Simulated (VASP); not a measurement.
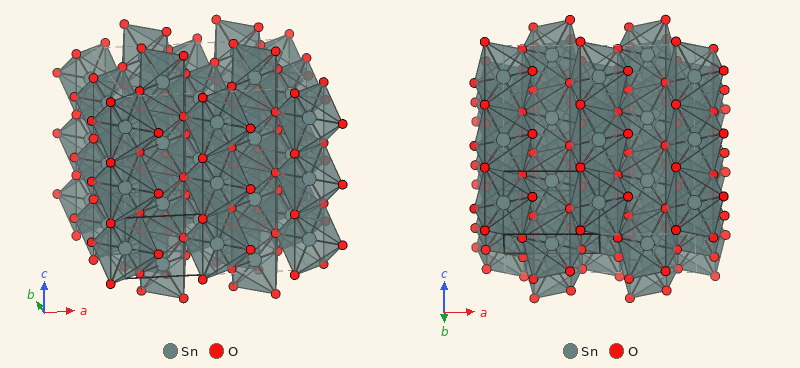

Polyhedra are drawn about Sn (bonds: O–Sn below 2.4 Å); other atoms are plain spheres. Two views of the same piece.

SnO₂ (space group P4_2/mnm, No. 136). Coordinates: the end point of a relaxation with VASP Kohn-Sham DFT of a periodic cell, PBE, VASP PAW PBE potentials, recommended in VASP.

**What figure surrounds each Sn atom, and what does it share with the other drawn polyhedra?**

Sn: SnO6 octahedron, sharing corners with eight neighbours and edges with two neighbours.

**What is the connectivity of the polyhedra: isolated, groups, chains, layers or framework?**

They form a three-dimensional framework of corner- and edge-sharing octahedra.

Cost: the PBE cell relaxation behind this (6 atoms in its input) needed 7.8 min (wall time) on one MPI rank of AMD EPYC 7R13 (Zen 3). Launch command: `mpirun -np 1 vasp_std > vasp.out`. The host was shared with other jobs.
